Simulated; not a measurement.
Here is a crystal structure:

```cif
data_structure
_symmetry_space_group_name_H-M 'P 1'
_symmetry_Int_Tables_number 1
_cell_length_a 3.3194
_cell_length_b 3.3194
_cell_length_c 5.1655
_cell_angle_alpha 90.000
_cell_angle_beta 90.000
_cell_angle_gamma 120.000
_cell_volume 49.29
loop_
_atom_site_label
_atom_site_type_symbol
_atom_site_fract_x
_atom_site_fract_y
_atom_site_fract_z
_atom_site_occupancy
Sc1 Sc 0.33333 0.66667 0.25000 1
Sc2 Sc 0.66667 0.33333 0.75000 1
```

> What does this file describe?

The element is scandium. The symmetry is that of P6_3/mmc (No. 194), on a primitive hexagonal lattice. The structure type is hexagonal close-packed (Mg type). The cell holds two atoms. Sc is coordinated by twelve Sc in an anticuboctahedral arrangement at 3.22 to 3.32 Å. The bonds build a three-dimensional framework.

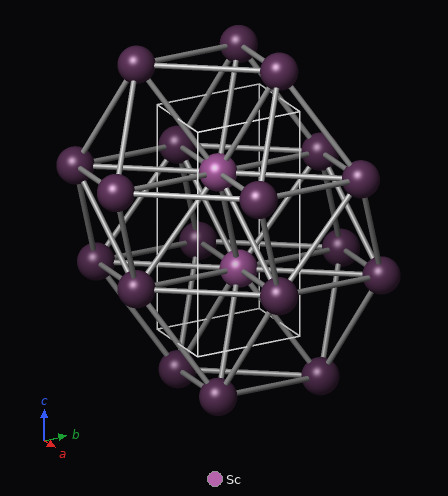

Ball-and-stick representation of a periodic structure, projected slightly off an axis. Atoms at the boundary of the conventional unit cell (the box) are drawn once for each face, edge or corner they touch. Outside the box, the atoms bonded to those within are drawn, in fainter colours.

Provenance: a structure based on an entry of the Crystallography Open Database. The structure drawn was relaxed with the program, DFT PBE, scalar-relativistic, plane waves, PAW.

Time and hardware: a run of the PBE cell relaxation behind this (2 atoms in its input) took 16 s (wall time) on one thread of Intel Xeon 6975P-C (Granite Rapids). The command was `dft run input.yaml --threads 1 --pin off --max-ram 2560MiB --backend cpu --events-out ev --progress --plain --runs-dir out`. The host was shared, and the program was a development build.
